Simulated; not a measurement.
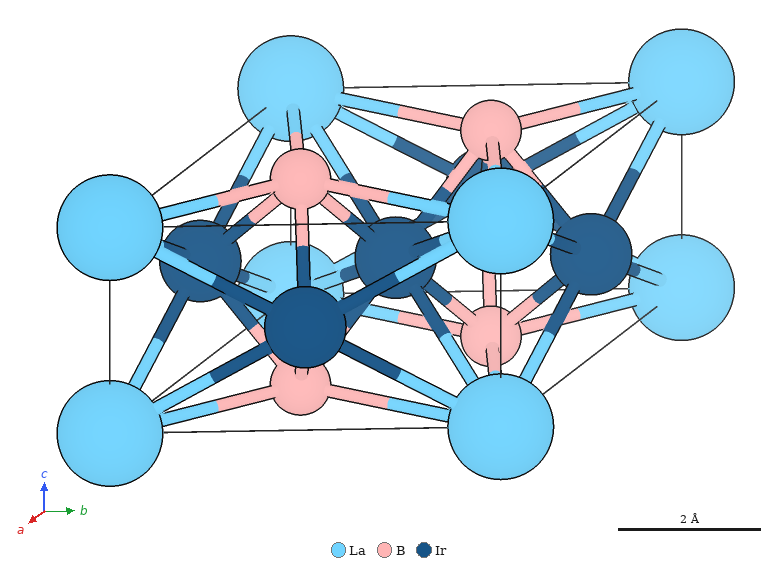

An orthographic ball-and-stick view of the structure, from a general direction. The box is the conventional unit cell; atoms on or close to its faces, edges and corners are drawn wherever they repeat. Cell: a = 5.539 Å, b = 5.539 Å, c = 3.180 Å, α = 90.00°, β = 90.00°, γ = 120.00°.

Caption:

The formula is LaB2Ir3. The symmetry is that of P6/mmm (No. 191), on a primitive hexagonal lattice. In terms of structure types, this is CeCo₃B₂ type. With Z = 1, the cell contains 1 La, 2 B, 3 Ir. B is coordinated by six Ir and three La (about 2.3 Å to Ir, 3.2 Å to La). Not all metal-metal contacts are counted. The bonds build a three-dimensional framework.

It goes back to a structure as deposited in the Crystallography Open Database. What is shown is the relaxed result from the program, DFT PBE, scalar-relativistic, plane waves, PAW.

The PBE cell relaxation behind this (6 atoms in its input) took 20 s (wall time) on 4 threads of Arm Neoverse V1, with a peak memory of 0.52 GiB. The host was shared, and the program was a development build.
